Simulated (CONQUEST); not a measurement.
# A series of single points on TiO2

System: TiO2 (12 atoms in the cell).
Method: Kohn-Sham DFT of a periodic cell, LDA, PseudoDojo NC LDA, no spin polarisation (CONQUEST 1.3).

The 7 runs differ only in the geometry, by an even scaling of the cell at fixed fractional positions. The structure derives from an entry of the Crystallography Open Database.

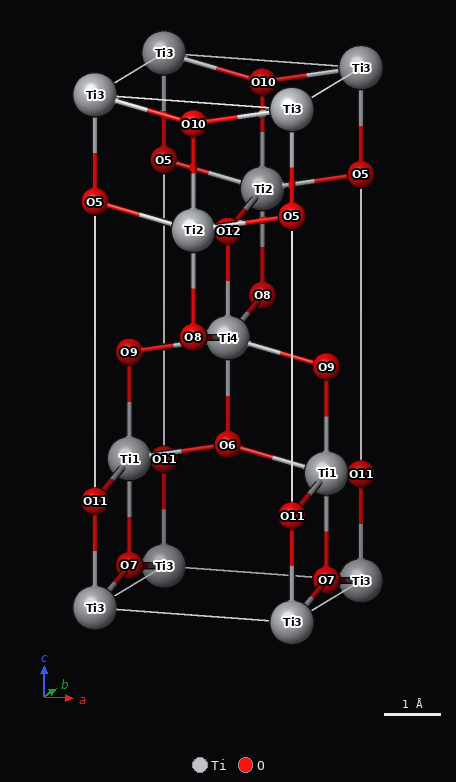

Figure 1. The structure of run 4 (ball-and-stick view of the cell of the calculation, seen slightly off an axis; atoms are numbered from 1 in the order of the input).

**Input of run 4**
```
IO.Title TiO2
IO.Coordinates coords.dat
IO.FractionalAtomicCoords T
IO.Iprint 2
IO.Iprint_init 1
General.NumberOfSpecies 2
General.PseudopotentialType hamann
AtomMove.TypeOfRun static
AtomMove.FullStress T
Grid.PointsAlongX 40
Grid.PointsAlongY 40
Grid.PointsAlongZ 100
DM.SolutionMethod diagon
Diag.MPMesh T
Diag.GammaCentred T
Diag.MPMeshX 5
Diag.MPMeshY 5
Diag.MPMeshZ 2
Diag.kT 0.00183747
minE.SCTolerance 1e-6
SC.MaxIters 100
IO.AtomChargeOutput T
%block ChemicalSpeciesLabel
1 47.880 Ti
2 16.000 O
%endblock
```

Command:
```bash
Conquest
```

Lattice vectors (Å) and fractional positions of run 4:
```
   3.784200    0.000000    0.000000
   0.000000    3.784200    0.000000
   0.000000    0.000000    9.514600
Ti  0.000000  0.500000  0.250000
Ti  0.500000  0.000000  0.750000
Ti  0.000000  0.000000  0.000000
Ti  0.500000  0.500000  0.500000
O   0.000000  0.000000  0.791900
O   0.500000  0.500000  0.291900
O   0.000000  0.500000  0.041900
O   0.500000  0.000000  0.541900
O   0.000000  0.500000  0.458100
O   0.500000  0.000000  0.958100
O   0.000000  0.000000  0.208100
O   0.500000  0.500000  0.708100
```

Run 3 has the same physical settings and fractional positions; its lattice vectors (Å) are:
```
   3.758802    0.000000    0.000000
   0.000000    3.758802    0.000000
   0.000000    0.000000    9.450742
```

**Results, with one run withheld**

```tsv
run	volume per atom (Å³)	free energy per atom, from the lowest run given (meV)	pressure (GPa)	gap on the mesh (eV)
1	10.673	14.13	11.63	2.03
2	10.900	1.76	5.76	1.99
3	11.127	?	?	?
4	11.354	0.00	−3.94	1.90
5	11.581	8.36	−7.63	1.86
6	11.808	22.31	−11.90	1.82
7	12.035	41.48	−15.10	1.78
```

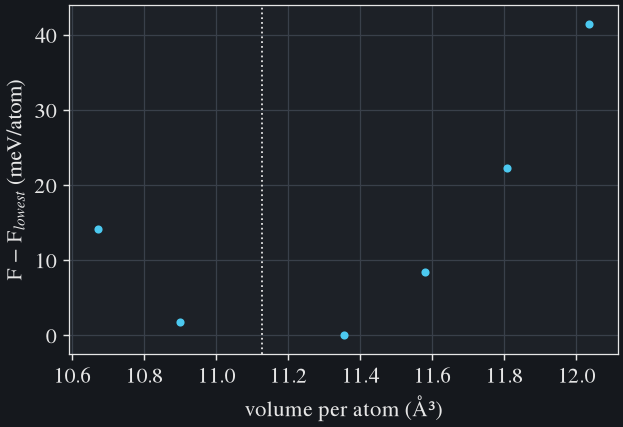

Figure 2. Free energy per atom of the runs given; the dotted line marks run 3.

What should run 3 give?

A cubic polynomial in V^(−2/3) (the Birch–Murnaghan form), fitted to the 6 runs given, misses them by at most 0.17 meV per atom. With x = V^(−2/3) − 0.19771 Å⁻², it reads F = 0.37559 − 2346.1 x + 4.5422e+05 x² + 6.3037e+05 x³ (meV per atom). At run 3 it gives −2.58 meV per atom, and the run itself gives −2.48. The slope of the fit gives a pressure −dF/dV of 0.64 GPa there, and the run prints 0.49 GPa. The two needn't agree exactly: the fit is approximate, and the printed stress carries an error of its own. The fit has its minimum at 11.157 Å³ per atom, where V d²F/dV² gives 235 GPa. Cell shape and fractional positions are held, so this is the stiffness under even scaling; the relaxed bulk modulus wasn't computed. The gap on the mesh goes, without turning, from 2.03 eV in run 1 to 1.78 eV in run 7; run 3 has 1.94 eV. These are gaps of this functional on this mesh, which can miss the band edges; they aren't the measured gap.

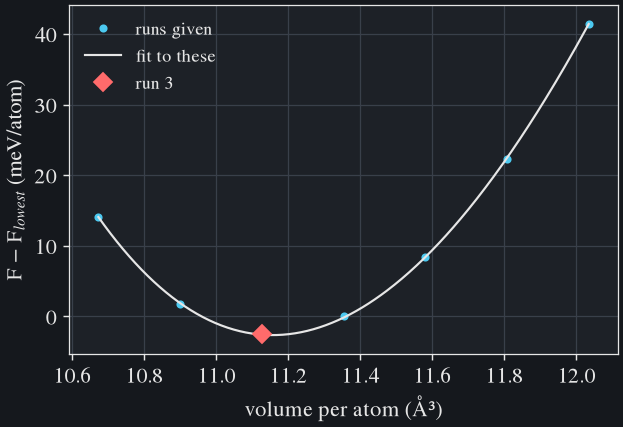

Figure 3. The fit and the withheld run.

**Some lines of the output (run 3)**
```
[...]
      Using Fermi-Dirac smearing
          DFT Total Energy                 :      -368.692958100906083 Ha
          Free Energy (E-TS)               :      -370.740377489203411 Ha
          DFT Total Energy                 :      -364.452276233861994 Ha
          DFT Total Energy                 :      -369.862992341691950 Ha
          DFT Total Energy                 :      -370.034511542660539 Ha
          DFT Total Energy                 :      -370.075442777830517 Ha
          DFT Total Energy                 :      -370.079138571233216 Ha
          DFT Total Energy                 :      -370.079340325275950 Ha
          DFT Total Energy                 :      -370.079360146429508 Ha
          DFT Total Energy                 :      -370.079360161650641 Ha
      |* DFT total energy        =      -370.079360161650641 Ha
    force: Average pressure:      0.49335645 GPa
```

Notes: With a small basis of atomic orbitals these values can differ much from converged plane-wave results.

Timing: 7 timed runs behind this (LDA equation of state) took 1.7 to 2 min of wall time each (median 1.9 min), on one thread of AMD EPYC 9R45 (Zen 5). The hosts were shared with other jobs, which can slow a run.
